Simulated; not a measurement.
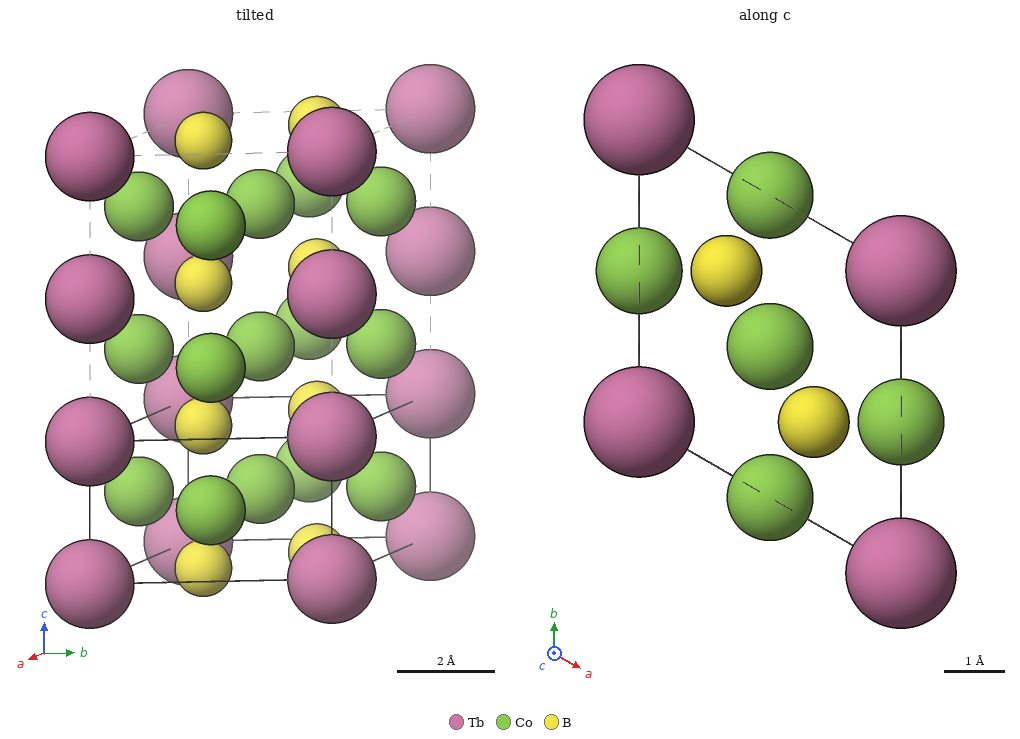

We look at a spheres-only model of the crystal slightly off an axis and along the c axis. Shown are 1×1×3 repeats of the conventional unit cell, one of them outlined in solid lines.

- The structure is one of TbCo3B2.
- Space group P6/mmm (No. 191), lattice primitive hexagonal.
- It adopts the structure known as CeCo₃B₂ type.
- Counting shared atoms by their share gives 1 Tb, 3 Co, 2 B, or 6 atoms.
- About every Tb there are twelve Co and six B (about 2.9 Å to Co, 2.9 Å to B). B is coordinated by six Co and three Tb (about 2.1 Å to Co, 2.9 Å to Tb). Not all metal-metal contacts are counted.

Starting structure: a structure as deposited in the Crystallography Open Database. Earlier steps of the study may have refined or changed the cell and positions. It went into a calculation with the program.

At this level of theory the cell isn't at rest (stretched, at -5 GPa), so its distances can differ from those at equilibrium, the more so the softer the solid.

Timing: the run behind this (6 atoms in its input) needed 2.1 min on 2 threads (processor not recorded). The program was a development build.
